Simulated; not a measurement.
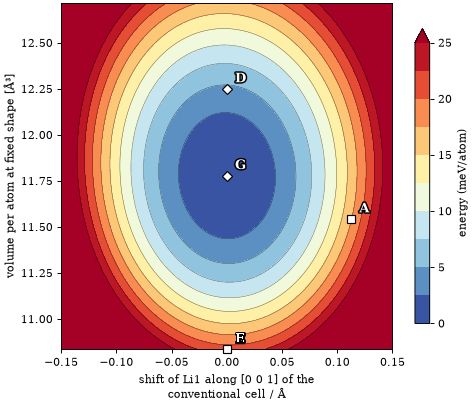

LiC (Immm, No. 71; 4 atoms in the cell). 
- The energy is mapped over a free internal coordinate and the cell.
- Coordinates scanned: (1) shift of Li1 along [0 0 1] of the conventional cell, Cartesian (0 0 1), its symmetry partners moved as symmetry demands (measured in the relaxed cell); (2) volume per atom at fixed shape.
- Nothing is relaxed (all other coordinates fixed).
- The scan uses a 9 × 9 grid.
- Points are written as (first, second).
- All energies are given in meV/atom relative to the lowest grid point.
- These are results of an electronic-structure code, DFT PBE, scalar-relativistic, plane waves, PAW, not measurements. Settings: cutoff 520 eV, k-mesh 8×8×8, gaussian smearing 0.05 eV, no spin polarisation.

In the figure: filled contours, one colour for all values above the top of the scale, lettered points. Between grid points the surface is interpolated.

### What kind of point is each of A, D, G: minimum, saddle, maximum or slope?

A: on a slope; D: on a slope; G: minimum. (In these two coordinates alone; a stationary point may lie a little off the grid point.)

### Rank the lettered points by energy, lowest first.

G (0.0 meV/atom), D (4.5 meV/atom), A (17.4 meV/atom), E (21.2 meV/atom).

Run time: the run behind this (4 atoms in its input) took 5.4 min of wall time on one thread of Arm Neoverse V1. Launch command: `dft run input.yaml --threads 1 --pin off --max-ram 2048MiB --backend cpu --events-out ev --progress --plain --runs-dir out`. The host was shared, so the time is rough. The program was a development build.
